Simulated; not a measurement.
## Run report: EuSe, single-point calculation

The run: single-point calculation of EuSe (Fm-3m, 4 atoms in the cell). Method and program: DFT, LDA, all-electron LAPW, scalar-relativistic, spin-polarised.

The structure derives from an entry of the Crystallography Open Database. It belongs to a series of runs on one base structure; here: parallel moments, LAPW. Figures and captions count atoms from 1; the log counts them from 0 in places.

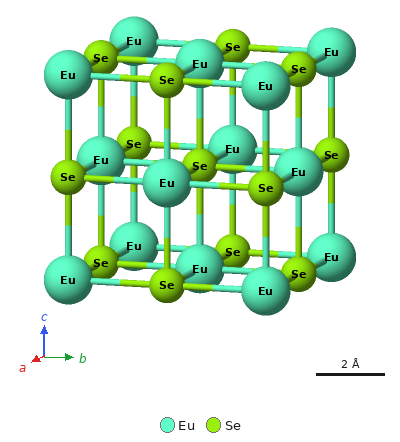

*The structure (ball-and-stick view of the cell 2 times as large as that of the calculation, set on its symmetry axes, seen slightly off an axis).*

Near neighbours in the crystal (not all of them lie inside the picture): Eu has 6 Se at 3.10 Å; Se has 6 Eu at 3.10 Å.

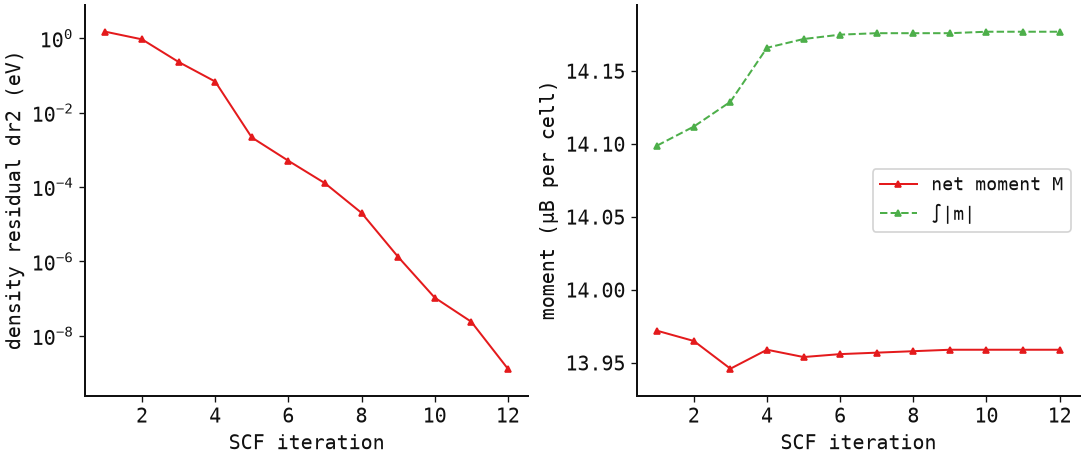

*Convergence of the self-consistent field: density residual dr2 and magnetic moment against the SCF iteration.*

The residual falls at every step. The net moment stays at 14.0 μB per cell.

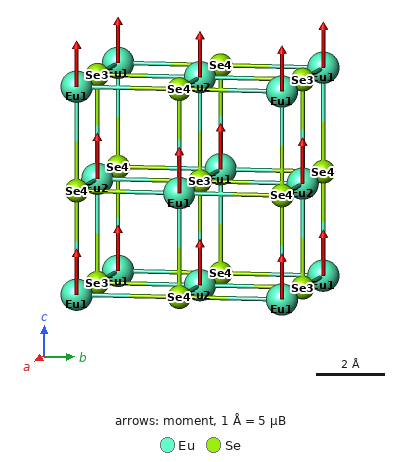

*Magnetic moments of the sites as red arrows (ball-and-stick view of the cell 2 times as large as that of the calculation, set on its symmetry axes, seen slightly off an axis; atoms are numbered from 1 in the order of the input); small moments hardly show. The run is collinear, so the axis drawn is arbitrary.*

Site moments: Eu1, Eu2 (6.90 μB); Se3, Se4 (−0.05 μB). They are counted near the atoms and needn't add up to the moment of the cell.

The input and output of the run follow.

The input:
```yaml
crystal:
  lattice:
    - [0.0, -3.0955, 3.0955]
    - [0.0, 3.0955, 3.0955]
    - [-6.191, 0.0, 0.0]
  atoms:
    - { symbol: Eu, position: [0.0, 0.0, 0.0], spin: 7.0 }
    - { symbol: Eu, position: [0.5, 0.5, 0.5], spin: 7.0 }
    - { symbol: Se, position: [0.0, 0.0, 0.5] }
    - { symbol: Se, position: [0.5, 0.5, 0.0] }
magnetization:
  spin_polarized: true
kpoints:
  mp_grid: { grid: [8, 8, 6] }
scf:
  occupations: { method: fermi_dirac, width: 0.05 }
hamiltonian:
  xc: lda
  pseudopotentials: { kind: all_electron, lapw: { basis_error: 0.001 } }
output:
  forces: true
  stress: true
  eigenvalues: true
  populations: true
```

Run as:
```bash
dft run input.yaml --threads 2 --pin off --max-ram 6144MiB --backend cpu --events-out ev --progress --plain --runs-dir out
```

Log:
```
Eu: projections on atomic orbitals take those of the free atom 1s2 2s2 2p6 3s2 3p6 3d10 4s2 4p6 4d10 4f7 5s2 5p6 5d0 6s2, of charge +0.00 (hamiltonian.pseudopotentials.projection_atoms)
Se: projections on atomic orbitals take those of the free atom 1s2 2s2 2p6 3s2 3p6 3d10 4s2 4p4, of charge +0.00 (hamiltonian.pseudopotentials.projection_atoms)
LAPW: plane waves up to 7.518 Å⁻¹, error target 1.0e-3 eV per atom; small_component_spin mean_spin; Se in spheres of 1.374 Å, 24 of its electrons in bands, Dirac shells []; Eu in spheres of 1.722 Å, 33 of its electrons in bands, Dirac shells [] (how accurate: hamiltonian.pseudopotentials.lapw.basis_error, Limitations)
Engine: dft, aarch64-unknown-linux-gnu
Pseudopotentials: kind: all_electron
Pseudopotential: Eu, LAPW, valence charge 33, lapw/all_electron/scalar/gaussian/Eu, Koelling and Harmon's equation, gaussian nucleus
Pseudopotential: Se, LAPW, valence charge 24, lapw/all_electron/scalar/gaussian/Se, Koelling and Harmon's equation, gaussian nucleus
Functional definition: SPW92
  exchange = slater_x
  correlation = pw_c
Crystal: 4 atoms, lattice volume = 118.646 Å³
Basis set: ecut = 215.35956895356006 eV, 855 PW (Γ), exchange–correlation at level 2
Bands: 77, of which v1, the nominal top of the filled ones, is band 57 counted from 1 (56 counted from 0)
Symmetry: 32 space group operations
Space group: Fm-3m (ITA 225), of the structure as read, at distance tolerance 4.9e-5 Å
Magnetic group: BNS 225.116 (UNI 1618), of the structure as read, at distance tolerance 4.9e-5 Å
k-points: 60 of 384
Non-local potential: Eu, projectors of the file, none
Non-local potential: Se, projectors of the file, none
Initial density: superposition of atomic densities (chi_scale 0.1, normalization cell)
Starting moments: Σ|m| = 14 μB on 2 of 4 sites
Initial wavefunctions: plane waves of lowest kinetic energy (no species holds an atomic orbital)
Functional: x = slater, c = lda
iter 1 solved again at ethr=1.30e-3 eV; its pass at ethr=1.00e-1 eV (dr2=1.49e0 eV) is discarded
SCF iter   1: F=—  HF=-721829.799353 eV  |F-HF|=—  |Δ(HF+E_count)|=         —  Δρ=1.22e-2 (↑1.07e-2 ↓1.22e-2)  dr2=1.49e0  dr2_m=1.85e-3  M=13.972 μB ∫|m|=14.099 μB  β_m=0.30  ethr=1.30e-3  ⟨swp⟩=2.0  Hψ=56060  notcnv=0
Mixer restart at iter 1: flushing history
preconditioner: auto → Kerker (q_TF=auto, 2.710 Å⁻¹)  [metal: Δε(μ)=0.036 eV  Ē_g=11.904 eV  σ=0.050 eV  W_gap=0.18  n_scr=36 (ndim 8)  ℏωp=22.1 eV  f_vac=0.043  D(μ)=1.33/eV (n_scr^D=2)]
spin=Collinear: Kerker preconditioning applied to the charge; magnetization (m = ρ↑ − ρ↓) channel mixes plain (no charge-response kernel on spin).
SCF iter   2: F=—  HF=-721829.620579 eV  |F-HF|=—  |Δ(HF+E_count)|=   1.79e-1  Δρ=9.59e-3 (↑8.31e-3 ↓9.59e-3)  dr2=9.29e-1  dr2_m=1.04e-3  M=13.965 μB ∫|m|=14.112 μB  β_m=0.54  ethr=1.30e-3  ⟨swp⟩=2.0  Hψ=27694  notcnv=0
SCF iter   3: F=—  HF=-721829.429545 eV  |F-HF|=—  |Δ(HF+E_count)|=   1.91e-1  Δρ=4.52e-3 (↑4.18e-3 ↓4.52e-3)  dr2=2.29e-1  dr2_m=1.53e-4  M=13.946 μB ∫|m|=14.129 μB  β_m=0.56  ethr=8.15e-4  ⟨swp⟩=2.0  Hψ=25905  notcnv=0
SCF iter   4: F=—  HF=-721829.397027 eV  |F-HF|=—  |Δ(HF+E_count)|=   3.25e-2  Δρ=2.58e-3 (↑2.29e-3 ↓2.58e-3)  dr2=6.82e-2  dr2_m=7.63e-5  M=13.959 μB ∫|m|=14.166 μB  β_m=0.60  ethr=2.01e-4  ⟨swp⟩=2.0  Hψ=27276  notcnv=0
iter 5 solved again at ethr=1.88e-6 eV; its pass at ethr=5.98e-5 eV (dr2=2.15e-3 eV) is discarded
SCF iter   5: F=—  HF=-721829.386887 eV  |F-HF|=—  |Δ(HF+E_count)|=         —  Δρ=5.58e-4 (↑5.58e-4 ↓5.45e-4)  dr2=2.14e-3  dr2_m=5.69e-6  M=13.954 μB ∫|m|=14.172 μB  β_m=0.58  ethr=1.88e-6  ⟨swp⟩=2.0  Hψ=44813  notcnv=0
the basis was enlarged: its passes take 284.7 KiB over the memory plan, 2 of 2 planned eigensolver slots
SCF iter   6: F=—  HF=-721829.386655 eV  |F-HF|=—  |Δ(HF+E_count)|=   2.32e-4  Δρ=2.97e-4 (↑2.94e-4 ↓2.97e-4)  dr2=5.06e-4  dr2_m=3.68e-6  M=13.956 μB ∫|m|=14.175 μB  β_m=0.62  ethr=1.88e-6  ⟨swp⟩=2.0  Hψ=26921  notcnv=0
SCF iter   7: F=—  HF=-721829.386830 eV  |F-HF|=—  |Δ(HF+E_count)|=   1.75e-4  Δρ=1.69e-4 (↑1.57e-4 ↓1.69e-4)  dr2=1.26e-4  dr2_m=1.04e-6  M=13.957 μB ∫|m|=14.176 μB  β_m=0.81  ethr=4.44e-7  ⟨swp⟩=2.0  Hψ=26922  notcnv=0
SCF iter   8: F=—  HF=-721829.387015 eV  |F-HF|=—  |Δ(HF+E_count)|=   1.86e-4  Δρ=5.27e-5 (↑4.74e-5 ↓5.27e-5)  dr2=2.01e-5  dr2_m=1.07e-7  M=13.958 μB ∫|m|=14.176 μB  β_m=0.91  ethr=1.10e-7  ⟨swp⟩=2.5  Hψ=27026  notcnv=0
SCF iter   9: F=—  HF=-721829.387035 eV  |F-HF|=—  |Δ(HF+E_count)|=   1.99e-5  Δρ=1.36e-5 (↑1.36e-5 ↓1.27e-5)  dr2=1.32e-6  dr2_m=2.27e-8  M=13.959 μB ∫|m|=14.176 μB  β_m=0.95  ethr=1.76e-8  ⟨swp⟩=2.8  Hψ=27142  notcnv=0
SCF iter  10: F=—  HF=-721829.387037 eV  |F-HF|=—  |Δ(HF+E_count)|=   2.00e-6  Δρ=4.00e-6 (↑3.74e-6 ↓4.00e-6)  dr2=1.06e-7  dr2_m=1.19e-10  M=13.959 μB ∫|m|=14.177 μB  β_m=0.98  ethr=1.16e-9  ⟨swp⟩=2.1  Hψ=26946  notcnv=0
SCF iter  11: F=—  HF=-721829.387037 eV  |F-HF|=—  |Δ(HF+E_count)|=   7.02e-8  Δρ=1.68e-6 (↑1.68e-6 ↓1.31e-6)  dr2=2.38e-8  dr2_m=5.94e-11  M=13.959 μB ∫|m|=14.177 μB  β_m=0.99  ethr=9.31e-11  ⟨swp⟩=3.0  Hψ=27182  notcnv=0
SCF iter  12: F=-721829.387037 eV  HF=-721829.387037 eV  |F-HF|=4.02e-8  |Δ(HF+E_count)|=   3.26e-9  Δρ=5.73e-7 (↑5.73e-7 ↓5.62e-7)  dr2=1.30e-9  dr2_m=1.05e-10  M=13.959 μB ∫|m|=14.177 μB  ethr=2.09e-11  ⟨swp⟩=2.0  Hψ=26920  notcnv=0
SCF 1 converged in 12 iterations: F = -721829.387037 eV  dr2 = 1.30e-9
SCF converged after 12 iterations
Magnetization: 13.9591 μB (63.9796 up, 50.0204 down)
Absolute magnetization: 14.1767 μB (∫|ρ↑−ρ↓|)
Spin contamination: 0.0185 ħ² per cell (⟨S²⟩ above its minimum at these occupations)
Per-site moments (μB) at R_I (Å): [(6.899584555229996, 1.721519214687292), (6.899584555229996, 1.721519214687292), (-0.05228747534976108, 1.3739807391861636), (-0.05228747534976108, 1.3739807391861636)]
Free energy (F): -721829.387037 eV
Harris-Foulkes:  -721829.387037 eV  (|F-HF|=4.02e-8)
Internal energy: -721829.368232 eV  (E = F + TS)
E sigma→0 (E₀):  -721829.377635 eV
Entropy (-TS):   -0.018806 eV (-4.701 meV/atom)
Fermi energy:    11.738519 eV
--- Per-component energies (eV) ---
  E_band       = -8327.804076
  E_kinetic    = 774324.135583
  E_xc         = -17457.787442
  E_electrostatic = -1478695.716373  (all electrons and nuclei)
  E_smearing   = -0.018806  (= −TS)
  E_closure    = 0.000000  (closes the sum)
  E_atoms      = -721792.028179  (free atoms, spherical and without spin; not in F)
  Σ components = -721829.387037   (vs F -721829.387037, Δ=0.00e0)
  Basis errors (estimates in eV, not in F): energy 2.0e-4 per atom: plane waves 1.6e-4 (9.0e-5 summed), levels above the bands 5.5e-56, relativity 4.3e-8, radial functions 4.0e-5, core shells 2.5e-8; eigenvalues (radial functions only) 1.7e-6; not estimated: angular momenta, meshes, grids; target (lapw.basis_error) 1.0e-3; muffin-tin radii Se 1.374 Å, Eu 1.722 Å
--- Forces (eV/Å), atoms counted from 1 ---
  atom   1  Eu     0.00000000     0.00000000     0.00000000
  atom   2  Eu     0.00000000    -0.00000000     0.00000000
  atom   3  Se     0.00000000    -0.00000000     0.00000000
  atom   4  Se     0.00000000    -0.00000000     0.00000000
  max |Σ_I F_I| component: 3.94e-31 eV/Å
--- Stress (GPa, compression-positive) ---
       -5.941939      -0.000000       0.000000
       -0.000000      -5.933762      -0.000000
        0.000000      -0.000000      -5.933762
  P = ⅓ Tr σ = -5.9365 GPa (-59.365 kbar)
--- Band table (eV; the first three rows and the last of 120) ---
  k-point 0 ↑: bands = ["-243.4355", "-243.4355", "-243.4351", "-243.4351", "-243.4351", "-243.4351", "-195.4607", "-195.4607", "-135.4965", "-135.4965", "-135.4965", "-135.4965", "-135.4964", "-135.4964", "-120.4931", "-120.4931", "-120.4931", "-120.4931", "-120.4929", "-120.4929", "-120.4904", "-120.4904", "-120.4899", "-120.4899", "-36.2558", "-36.2557", "-36.2557", "-36.2557", "-36.2504", "-36.2504", "-36.2503", "-36.2503", "-36.2503", "-36.2503", "-29.6224", "-29.6119", "-8.5862", "-8.4881", "-8.4881", "-8.4227", "-8.4224", "-8.4224", "-1.8382", "-1.4817", "7.8915", "8.9172", "8.9172", "9.3736", "9.3737", "9.3737", "11.0639", "11.3236", "11.3732", "11.3837", "11.4024", "11.4024", "11.4368", "11.4530", "11.4531", "11.4531", "11.6089", "11.6089", "11.7754", "11.7758", "11.7758", "12.1569", "12.7909", "12.7909", "12.7911", "13.5960", "13.5961", "14.3424", "14.6314", "15.7802", "15.9602", "15.9602", "18.6420"]
  k-point 1 ↑: bands = ["-243.4355", "-243.4355", "-243.4351", "-243.4351", "-243.4351", "-243.4351", "-195.4607", "-195.4607", "-135.4965", "-135.4965", "-135.4965", "-135.4965", "-135.4964", "-135.4964", "-120.4931", "-120.4931", "-120.4931", "-120.4931", "-120.4929", "-120.4929", "-120.4904", "-120.4904", "-120.4899", "-120.4899", "-36.2558", "-36.2557", "-36.2557", "-36.2557", "-36.2504", "-36.2504", "-36.2503", "-36.2503", "-36.2503", "-36.2503", "-29.6217", "-29.6126", "-8.5801", "-8.4837", "-8.4837", "-8.4389", "-8.4268", "-8.4268", "-1.7813", "-1.4700", "7.7511", "8.8813", "8.9249", "8.9249", "9.3091", "9.3091", "11.1166", "11.3206", "11.3773", "11.3842", "11.3998", "11.3998", "11.4413", "11.4413", "11.4461", "11.4628", "11.6002", "11.6072", "11.6072", "11.7079", "11.7079", "12.5544", "12.6360", "13.1201", "13.1201", "13.6570", "14.2709", "14.3030", "14.5503", "15.8918", "15.8918", "16.1360", "18.9140"]
  k-point 2 ↑: bands = ["-243.4355", "-243.4355", "-243.4351", "-243.4351", "-243.4351", "-243.4351", "-195.4607", "-195.4607", "-135.4965", "-135.4965", "-135.4965", "-135.4965", "-135.4964", "-135.4964", "-120.4931", "-120.4931", "-120.4931", "-120.4931", "-120.4929", "-120.4929", "-120.4904", "-120.4904", "-120.4899", "-120.4899", "-36.2558", "-36.2557", "-36.2557", "-36.2557", "-36.2504", "-36.2504", "-36.2503", "-36.2503", "-36.2503", "-36.2503", "-29.6198", "-29.6145", "-8.5601", "-8.4790", "-8.4716", "-8.4716", "-8.4388", "-8.4388", "-1.6473", "-1.4643", "7.5428", "8.0938", "8.9584", "8.9584", "9.1686", "9.1686", "11.2228", "11.3103", "11.3894", "11.3955", "11.3955", "11.3966", "11.4158", "11.4158", "11.4287", "11.4924", "11.5856", "11.6052", "11.6052", "11.6376", "11.6376", "12.2720", "12.9911", "13.8280", "13.8767", "13.8767", "13.9589", "14.3399", "15.5350", "15.5350", "15.8946", "17.3808", "18.7735"]
  k-point 59 ↓: bands = ["-238.0941", "-238.0941", "-238.0935", "-238.0935", "-238.0935", "-238.0935", "-195.4682", "-195.4682", "-135.5052", "-135.5052", "-135.5052", "-135.5052", "-135.5051", "-135.5051", "-115.2430", "-115.2430", "-115.2423", "-115.2423", "-115.2281", "-115.2281", "-115.2281", "-115.2281", "-115.2279", "-115.2279", "-36.2678", "-36.2678", "-36.2677", "-36.2677", "-36.2622", "-36.2622", "-36.2622", "-36.2622", "-36.2622", "-36.2622", "-26.7068", "-26.7068", "-6.3877", "-6.3877", "-6.3877", "-6.3877", "-6.3637", "-6.3637", "-1.3083", "-1.3083", "8.1167", "8.1167", "8.4130", "8.4130", "8.4130", "8.4130", "13.8972", "13.8972", "13.8972", "13.8972", "15.4334", "15.4334", "15.7426", "15.7426", "15.7931", "15.7931", "15.7931", "15.7931", "15.9391", "15.9391", "16.0594", "16.0594", "16.1426", "16.1426", "16.1426", "16.1426", "16.3258", "16.3258", "17.0685", "17.0685", "19.3715", "19.3715", "19.6092"]
--- Löwdin populations: 4 sites ---
  site symbol       q [e]    m [muB]
     0     Eu     62.7387     7.0511
     1     Eu     62.7387     7.0511
     2     Se     34.2275    -0.0820
     3     Se     34.2275    -0.0820
  spilling = 0.000349 (of n_electrons = 194.000000)
```

File populations.tsv:
```
# site	symbol	l	j	q_up	q_dn
# orbitals = lowdin
# n_electrons = 194.000000
# spilling = 0.000349
# projection_atom_Eu: 1s2 2s2 2p6 3s2 3p6 3d10 4s2 4p6 4d10 4f7 5s2 5p6 5d0 6s2
# projection_atom_Se: 1s2 2s2 2p6 3s2 3p6 3d10 4s2 4p4
0	Eu	0_1S	-	1.000000	1.000000
0	Eu	0_2S	-	0.999993	0.999993
0	Eu	0_3S	-	0.999913	0.999912
0	Eu	0_4S	-	0.999069	0.999058
0	Eu	0_5S	-	0.983376	0.985660
0	Eu	0_6S	-	0.200065	0.185781
0	Eu	1_2P	-	3.000000	3.000000
0	Eu	1_3P	-	2.999993	2.999998
0	Eu	1_4P	-	2.999946	2.999942
0	Eu	1_5P	-	2.992988	2.989251
0	Eu	2_3D	-	4.999994	4.999999
0	Eu	2_4D	-	4.999968	4.999957
0	Eu	2_5D	-	0.864585	0.660864
0	Eu	3_4F	-	6.855000	0.023423
1	Eu	0_1S	-	1.000000	1.000000
1	Eu	0_2S	-	0.999993	0.999993
1	Eu	0_3S	-	0.999913	0.999912
1	Eu	0_4S	-	0.999069	0.999058
1	Eu	0_5S	-	0.983376	0.985660
1	Eu	0_6S	-	0.200065	0.185781
1	Eu	1_2P	-	3.000000	3.000000
1	Eu	1_3P	-	2.999993	2.999998
1	Eu	1_4P	-	2.999946	2.999942
1	Eu	1_5P	-	2.992988	2.989251
1	Eu	2_3D	-	4.999994	4.999999
1	Eu	2_4D	-	4.999968	4.999957
1	Eu	2_5D	-	0.864585	0.660864
1	Eu	3_4F	-	6.855000	0.023423
2	Se	0_1S	-	0.999993	0.999993
2	Se	0_2S	-	0.999713	0.999709
2	Se	0_3S	-	0.994401	0.994330
2	Se	0_4S	-	0.822454	0.826735
2	Se	1_2P	-	2.999994	2.999994
2	Se	1_3P	-	2.999183	2.999152
2	Se	1_4P	-	2.257410	2.335365
2	Se	2_3D	-	4.999557	4.999475
3	Se	0_1S	-	0.999993	0.999993
3	Se	0_2S	-	0.999713	0.999709
3	Se	0_3S	-	0.994401	0.994330
3	Se	0_4S	-	0.822454	0.826735
3	Se	1_2P	-	2.999994	2.999994
3	Se	1_3P	-	2.999183	2.999152
3	Se	1_4P	-	2.257410	2.335365
3	Se	2_3D	-	4.999557	4.999475
```

Summary:

| quantity | value |
| --- | --- |
| outcome | converged |
| space group (tolerance 0.01 Å) | Fm-3m (225) |
| electrons in bands (core shells apart) | 114 |
| free energy | −721829.3870 eV |
| Fermi energy | 11.739 eV |
| net moment of the cell | 13.96 μB |
| integrated absolute moment | 14.18 μB |
| pressure | −5.94 GPa |
| largest force (length of the vector) | under 0.001 eV/Å |
| hardware | 2 threads of Arm Neoverse V2, 24 GiB of memory available, shared host |
| wall time | 2 min (CPU time 3.9 min) |
| peak memory | 1.3 GiB |

The cell is under a tension of 5.9 GPa at this level, so it is not at its equilibrium volume.
